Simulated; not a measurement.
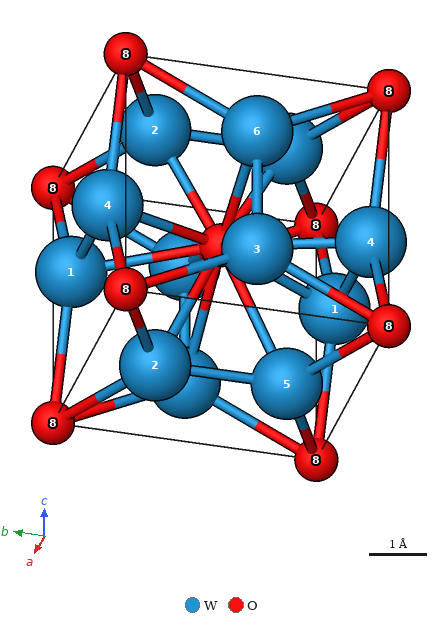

Figure 1. The structure as given in the input (ball-and-stick view of the cell of the calculation, set on other vectors, seen at an oblique angle; atoms are numbered from 1 in the order of the input).

# Single-point calculation of W3O

The run: single-point calculation of W3O (8 atoms in the cell). Method and program: DFT, PBEsol, plane waves, PAW, no spin polarisation.

The structure derives from a Materials Project entry. Some settings of this run were made unusual or wrong on purpose. Figures and captions count atoms from 1; the log counts them from 0 in places.

**Output**
```
Engine: dft, x86_64-unknown-linux-gnu
Pseudopotentials: kind: paw
Pseudopotential: W, paw, valence charge 14, recommended cutoff 420 eV (normal), W.paw
Pseudopotential: O, paw, valence charge 6, recommended cutoff 420 eV (normal), O.paw
Functional definition: PBEsol
  exchange = pbesol_x
  correlation = pbesol_c
Crystal: 8 atoms, lattice volume = 112.773 Å³
Basis set: ecut = 420 eV, 2205 PW (Γ), exchange–correlation on 72×72×72 points (8 copies of the dense FFT grid, shifted against one another)
Bands: 58, of which v1, the nominal top of the filled ones, is band 48 counted from 1 (47 counted from 0)
Symmetry: 4 space group operations
Space group: Pmm2 (ITA 25), of the structure as read, at distance tolerance 4.8e-5 Å
k-points: 125 of 512 (time reversal used)
Non-local potential: W, projectors of the file, l = 0: 3, l = 1: 2, l = 2: 2, l = 3: 1
Non-local potential: O, projectors of the file, l = 0: 2, l = 1: 2, l = 2: 1
PAW form: soft (Blöchl's): semilocal exchange-correlation on the pseudo side does not see the compensation charge
PAW frozen core: W, regenerated for the run's functional, and the local potential with it (the file was generated under x = pbe(κ = 0.804, μ = 0.2195149727645171), c = pbe(β = 0.06672455060314922))
PAW frozen core: O, regenerated for the run's functional, and the local potential with it (the file was generated under x = pbe(κ = 0.804, μ = 0.2195149727645171), c = pbe(β = 0.06672455060314922))
PAW one-centre angular grid: W, 590 points (default); XC on 64 Gauss nodes
PAW one-centre angular grid: O, 110 points (default); XC on 64 Gauss nodes
Initial density: superposition of atomic densities (neutral atoms: chi_scale 0, normalization atom), corrected by the library's trained network
Initial wavefunctions: pseudopotential atomic-orbital guess
Functional: x = pbesol(κ = 0.804, μ = 0.12345679012345678), c = pbesol(β = 0.046)
SCF iter   1: F=—  HF=-62649.606782 eV  |F-HF|=—  |Δ(HF+E_count)|=         —  Δρ=3.00e-2  dr2=9.28e-1  ethr=1.77e-3  ⟨swp⟩=4.6  Hψ=26915  notcnv=0
preconditioner: auto → Kerker (q_TF=auto, 2.656 Å⁻¹)  [metal: Δε(μ)=0.002 eV  Ē_g=6.425 eV  σ=0.150 eV  W_gap=0.01  n_scr=32 (ndim 8)  ℏωp=24.2 eV  f_vac=0.000  D(μ)=6.11/eV (n_scr^D=56)]
SCF iter   2: F=—  HF=-62649.477017 eV  |F-HF|=—  |Δ(HF+E_count)|=   1.30e-1  Δρ=1.27e-2  dr2=1.78e-1  ethr=9.67e-4  ⟨swp⟩=2.0  Hψ=8945  notcnv=0  defer=27
SCF iter   3: F=—  HF=-62649.445821 eV  |F-HF|=—  |Δ(HF+E_count)|=   3.12e-2  Δρ=1.84e-3  dr2=2.18e-3  ethr=1.85e-4  ⟨swp⟩=2.0  Hψ=9419  notcnv=0  defer=27
SCF iter   4: F=—  HF=-62649.445535 eV  |F-HF|=—  |Δ(HF+E_count)|=   2.86e-4  Δρ=1.57e-4  dr2=1.84e-5  ethr=2.27e-6  ⟨swp⟩=2.3  Hψ=10028  notcnv=0  defer=27
SCF iter   5: F=—  HF=-62649.445553 eV  |F-HF|=—  |Δ(HF+E_count)|=   1.74e-5  Δρ=4.13e-5  dr2=2.53e-6  ethr=1.91e-8  ⟨swp⟩=2.2  Hψ=10555  notcnv=0  defer=27
SCF iter   6: F=—  HF=-62649.445552 eV  |F-HF|=—  |Δ(HF+E_count)|=   2.63e-7  Δρ=7.88e-6  dr2=1.14e-7  ethr=2.63e-9  ⟨swp⟩=2.1  Hψ=9753  notcnv=0  defer=127
SCF iter   7: F=—  HF=-62649.445552 eV  |F-HF|=—  |Δ(HF+E_count)|=   2.21e-8  Δρ=1.71e-6  dr2=3.65e-9  ethr=1.19e-10  ⟨swp⟩=2.0  Hψ=9811  notcnv=0  defer=127
SCF iter   8: F=—  HF=-62649.445552 eV  |F-HF|=—  |Δ(HF+E_count)|=  1.67e-10  Δρ=3.48e-7  dr2=7.58e-11  ethr=3.81e-12  ⟨swp⟩=2.0  Hψ=10104  notcnv=0  defer=128
SCF iter   9: F=—  HF=-62649.445552 eV  |F-HF|=—  |Δ(HF+E_count)|=  2.18e-11  Δρ=5.16e-8  dr2=2.05e-12  ethr=7.90e-14 (applied; sched 1.00e-12)  ⟨swp⟩=2.3  Hψ=11208  notcnv=0  defer=235
SCF iter  10: F=—  HF=-62649.445552 eV  |F-HF|=—  |Δ(HF+E_count)|=  1.46e-11  Δρ=8.04e-9  dr2=5.60e-14  ethr=2.14e-15 (applied; sched 1.00e-12)  ⟨swp⟩=2.1  Hψ=10427  notcnv=0  defer=235
SCF iter  11: F=—  HF=-62649.445552 eV  |F-HF|=—  |Δ(HF+E_count)|=    0.00e0  Δρ=1.57e-9  dr2=3.59e-15  ethr=5.84e-17 (applied; sched 1.00e-12)  ⟨swp⟩=2.1  Hψ=10568  notcnv=0  defer=235
SCF iter  12: F=—  HF=-62649.445552 eV  |F-HF|=—  |Δ(HF+E_count)|=  7.28e-12  Δρ=3.36e-10  dr2=2.14e-16  ethr=3.74e-18 (applied; sched 1.00e-12)  ⟨swp⟩=2.3  Hψ=9899  notcnv=0  defer=235
SCF iter  13: F=-62649.445552 eV  HF=-62649.445552 eV  |F-HF|=7.28e-12  |Δ(HF+E_count)|=  2.91e-11  Δρ=7.91e-11  dr2=2.09e-17  ethr=1.00e-12  ⟨swp⟩=7.4  Hψ=12828  notcnv=0
SCF 1 converged in 13 iterations: F = -62649.445552 eV  dr2 = 2.09e-17
  greatest PAW one-centre occupation: 1.000 electrons in one spin orbital (limit 2), on the W atom at site 2 (counted from 0), in its partial waves of l = 0
```

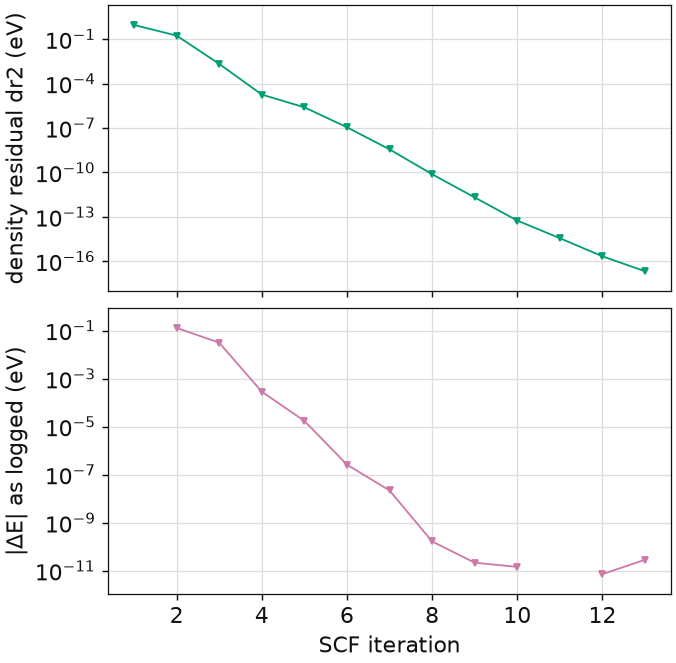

Figure 2. Convergence of the self-consistent field: density residual dr2 and size of the energy change against the SCF iteration. The residual falls at every step.

```
SCF converged after 13 iterations
Free energy (F): -62649.445552 eV
Harris-Foulkes:  -62649.445552 eV  (|F-HF|=7.28e-12)
Internal energy: -62649.368730 eV  (E = F + TS)
E sigma→0 (E₀):  -62649.407141 eV
Entropy (-TS):   -0.076822 eV (-9.603 meV/atom)
Fermi energy:    19.942039 eV
--- Per-component energies (eV) ---
  E_band       = -584.181404
  E_kinetic    = 3044.321460
  E_local      = -4417.012766  (includes V_loc(G=0)·N_el)
  E_nonlocal   = 126.119864
  E_hartree    = 1553.898590
  E_xc         = -1732.436404
  E_vxc        = -1613.094795  (∫ρ·V_xc dr)
  E_paw        = -50919.756594  (= ΣΔE_a)
  E_vpaw       = -832.316275  (= ΣTr[D̂ρ^β])
  E_aug_tail   = 0.003927  (compensation charges beyond the density's cutoff)
  E_ewald      = -10305.908137
  E_core_change = 1.401329  (= ΣΔE_core)
  E_smearing   = -0.076822  (= −TS)
  E_closure    = 0.000000  (closes the sum)
  Σ components = -62649.445552   (vs F -62649.445552, Δ=0.00e0)
--- Forces (eV/Å), atoms counted from 1 ---
  atom   1  W     -0.00913870    -0.05053238     0.00000000
  atom   2  W     -0.32385879     0.00000000     0.05454822
  atom   3  W     -0.13478599     0.00000000     0.00000000
  atom   4  W     -0.00913870     0.05053238     0.00000000
  atom   5  W     -0.32385879     0.00000000    -0.05454822
  atom   6  W     -0.17455454     0.00000000     0.00000000
  atom   7  O      1.03942103     0.00000000     0.00000000
  atom   8  O     -0.06408551     0.00000000     0.00000000
  max |Σ_I F_I| component: 2.03e-8 eV/Å
--- Stress (GPa, compression-positive) ---
       -0.305631       0.000000       0.000000
        0.000000       0.592186       0.000000
        0.000000       0.000000       0.264668
  P = ⅓ Tr σ = 0.1837 GPa (1.837 kbar)
--- Band table (eV; the first three rows and the last of 125) ---
  k-point 0: bands = ["-54.1873", "-54.1244", "-54.1160", "-53.8914", "-53.8774", "-53.8767", "-19.7572", "-19.7385", "-19.5269", "-18.6960", "-18.6953", "-18.6860", "-18.1932", "-18.1822", "-18.1688", "-18.1537", "-18.1415", "-18.1339", "-18.0203", "-18.0103", "-18.0071", "-17.1439", "-17.1219", "-17.1219", "0.7839", "1.0017", "12.8073", "13.4715", "13.5227", "13.5779", "13.7590", "13.8084", "13.8202", "14.4783", "14.5818", "15.6937", "15.7511", "15.8427", "16.0005", "16.9860", "18.1245", "18.1350", "18.1402", "18.5130", "18.5202", "19.1860", "20.0419", "20.0488", "20.1290", "21.2684", "21.3306", "21.3993", "22.2623", "22.2815", "22.3011", "23.4224", "23.4281", "23.9876"]
  k-point 1: bands = ["-54.1820", "-54.1201", "-54.1161", "-53.9012", "-53.8774", "-53.8767", "-19.7352", "-19.7058", "-19.5014", "-18.6928", "-18.6924", "-18.6621", "-18.2176", "-18.2138", "-18.1691", "-18.1629", "-18.1129", "-18.1048", "-18.0272", "-18.0175", "-18.0115", "-17.2536", "-17.1221", "-17.1221", "0.7987", "1.0024", "12.5874", "13.5230", "13.5441", "13.6097", "13.8232", "13.8615", "14.0745", "14.4071", "14.8721", "15.6880", "15.7207", "15.8704", "16.1204", "17.0451", "17.9713", "17.9821", "18.1600", "18.4635", "18.4894", "19.2487", "19.8496", "20.1004", "20.1953", "21.3339", "21.3980", "21.4039", "22.1848", "22.1975", "22.2705", "23.1117", "23.2020", "23.8258"]
  k-point 2: bands = ["-54.1693", "-54.1238", "-54.0980", "-53.9291", "-53.8774", "-53.8767", "-19.7253", "-19.6563", "-19.3260", "-18.6858", "-18.6849", "-18.5967", "-18.2524", "-18.2421", "-18.2175", "-18.1542", "-18.0758", "-18.0751", "-18.0391", "-18.0350", "-18.0178", "-17.5584", "-17.1227", "-17.1227", "0.8349", "1.0038", "12.3028", "13.3390", "13.6279", "13.6804", "13.9594", "13.9702", "14.5025", "14.7118", "15.3400", "15.6463", "15.8063", "15.9373", "16.6541", "17.2044", "17.6536", "17.7070", "18.1089", "18.1256", "18.1877", "19.4121", "19.6723", "20.1963", "20.3042", "21.3192", "21.4865", "21.5001", "22.0365", "22.0428", "22.2085", "22.6632", "22.8180", "23.4949"]
  k-point 124: bands = ["-54.0384", "-54.0221", "-54.0220", "-54.0073", "-54.0072", "-53.9833", "-18.6266", "-18.5895", "-18.5765", "-18.5723", "-18.5627", "-18.5594", "-18.5501", "-18.5405", "-18.2071", "-18.1923", "-18.1754", "-18.1753", "-18.1669", "-18.1665", "-18.0972", "-18.0966", "-18.0953", "-18.0751", "0.9860", "1.0931", "13.4462", "13.4935", "13.6706", "13.6905", "13.8072", "13.8310", "16.2496", "16.2573", "16.4184", "16.4338", "16.5780", "16.6131", "18.0923", "18.3570", "18.3817", "18.4331", "18.5484", "18.5893", "18.8910", "18.8974", "18.9124", "19.1342", "19.6876", "19.7208", "20.4920", "20.5238", "20.6143", "20.7017", "20.7137", "20.8103", "22.4024", "22.5025"]
```

This output came from the following input.

**Input file**
```yaml
crystal:
  lattice:
    - [4.831349681, 0.0, 0.0]
    - [0.0, 4.831349681, 0.0]
    - [0.0, 0.0, 4.831349681]
  atoms:
    - { symbol: W, position: [0.5, 0.75, 0.0] }
    - { symbol: W, position: [0.0, 0.5, 0.75] }
    - { symbol: W, position: [0.25, 0.0, 0.5] }
    - { symbol: W, position: [0.5, 0.25, 0.0] }
    - { symbol: W, position: [0.0, 0.5, 0.25] }
    - { symbol: W, position: [0.75, 0.0, 0.5] }
    - { symbol: O, position: [0.5496755598, 0.5, 0.5] }
    - { symbol: O, position: [0.0, 0.0, 0.0] }
basis:
  ecutwfc: 420
kpoints:
  mp_grid: { grid: [8, 8, 8] }
hamiltonian:
  xc: pbesol
scf:
  occupations: { method: gaussian, width: 0.15 }
  convergence: { dr2_threshold: 1.0e-16 }
  max_iter: 50
output:
  forces: true
  eigenvalues: true
  stress: true
```

Launched with:
```bash
dft run input.yaml --threads 2 --pin off --max-ram 5120MiB --backend cpu --events-out ev --progress --plain --runs-dir out
```

**What the run reported**

```tsv
quantity	value
outcome	converged
space group (tolerance 0.01 Å)	Pmm2 (25)
electrons treated	96
free energy	−62649.4456 eV
Fermi energy	19.942 eV
gap on the k-point mesh	none (metallic)
pressure	0.18 GPa
largest force (length of the vector)	1.039 eV/Å
hardware	2 threads of Intel Xeon @ 2.50GHz (Skylake/Cascade Lake), 189 GiB of memory available, shared host
wall time	86 s (CPU time 2.8 min)
peak memory	0.79 GiB
```

**Remarks**

A setting was made wrong on purpose: an extremely tight threshold (`scf.convergence.dr2_threshold`). The threshold was met all the same, at the cost of more iterations.
